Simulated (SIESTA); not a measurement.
System: Mg₃Sb₂ (space group P-3m1).

How it was computed, with SIESTA 5.4.2: DFT in numerical atomic orbitals with pseudopotentials, no spin polarisation; energies at scaled volumes of the given cell, shape and fractions fixed, counted from the fit's minimum, third-order Birch-Murnaghan fit. All runs: no spin polarisation.

occupations Fermi–Dirac; smearing width 0.05 eV; potentials PseudoDojo 0.4 standard, converted to PSML, two zetas on semicore shells.

Settings that differ: PBE: k mesh 7×7×4; LDA: k mesh 5×5×3; PBEsol: k mesh 5×5×3.

Describe the result: the pressure against volume, with one curve for each functional. The cases: PBE; LDA; PBEsol.

The fitted equilibrium volumes, smallest first, are LDA 26.049, PBEsol 26.893, PBE 27.695 Å³/atom. The fitted bulk moduli, smallest first, are PBE 41.5, PBEsol 43.8, LDA 46.2 GPa. For PBE, the pressure falls from 5.76 GPa at volume 24.76 Å³/atom to −0.33 GPa at 27.92 Å³/atom, and changes sign near 27.70 Å³/atom. For LDA, the pressure falls from 2.59 GPa at volume 24.76 Å³/atom to −2.79 GPa at 27.92 Å³/atom, and changes sign near 26.06 Å³/atom.

PBE:
```csv
volume (Å³/atom),pressure (GPa)
24.76,5.76
25.29,4.48
25.82,3.32
26.34,2.29
26.87,1.34
27.40,0.46
27.92,-0.33
```

LDA:
```csv
volume (Å³/atom),pressure (GPa)
24.76,2.59
25.29,1.44
25.82,0.42
26.34,-0.50
26.87,-1.34
27.40,-2.10
27.92,-2.79
```

PBEsol:
```csv
volume (Å³/atom),pressure (GPa)
24.76,4.26
25.29,3.04
25.82,1.94
26.34,0.95
26.87,0.05
27.40,-0.79
27.92,-1.53
```

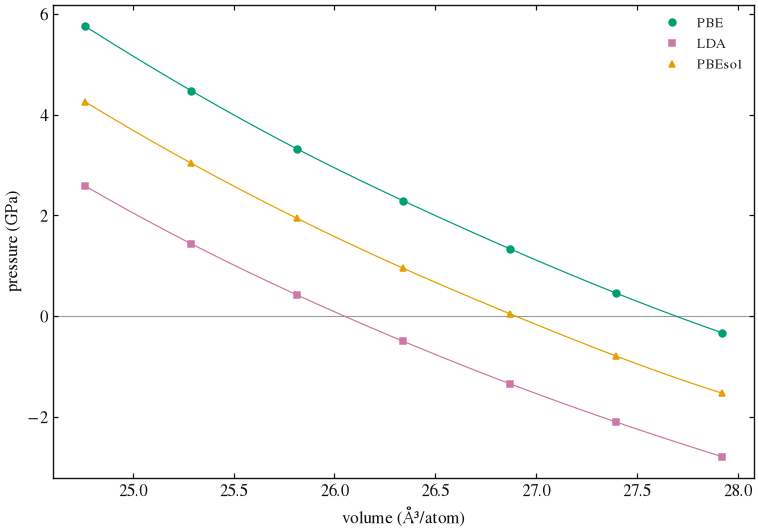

Caveats: mulliken charges of long orbitals; the atomic fractions, and in a volume scan the shape, are frozen while scaling, which makes layered, chain and framework solids too stiff.

Wall-clock times with 5 atoms in the input: PBE single point (7 runs), 48 to 72 s each; PBEsol single point (7 runs), 60 to 71 s each; LDA single point (7 runs), 2.3 to 2.8 min each; PBE equation of state, 6.7 min; PBEsol equation of state, 7.7 min; LDA equation of state, 18 min. They ran on one thread of various Arm Neoverse and Intel Xeon processors. The times give a sense of scale, and aren't a controlled comparison. The hosts were shared, so the times are rough.
